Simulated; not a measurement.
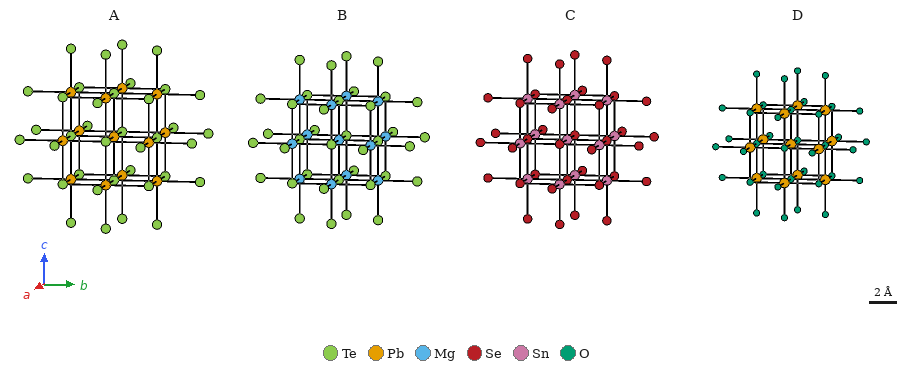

One structure type (space group Fm-3m for the parent) with different elements on its sites, each relaxed in cell and atoms to zero pressure (within 0.1 GPa). Style: ball-and-stick. Shown: the conventional cell (4 times the calculation's cell), slightly off an axis. Lengths and directions refer to the drawn axes.

Theory: DFT r2SCAN, scalar-relativistic, plane waves, PAW. (plane-wave cutoff 500 eV; occupations gaussian; no spin polarisation) The k-mesh is chosen for each cell (8×8×8, 10×10×10, 12×12×12). Smearing widths differ between the runs.

**Give the formulas, and rank the crystals by volume per atom, smallest first.**

D = PbO (17.7 Å³), B = MgTe (26.3 Å³), C = SnSe (27.3 Å³), A = TePb (34.9 Å³).

Run times: 4 of the runs behind this (r2SCAN cell relaxation; inputs of 2 atoms) took 17 to 70 s of wall time each, on one thread (processor not recorded). The program was a development build.
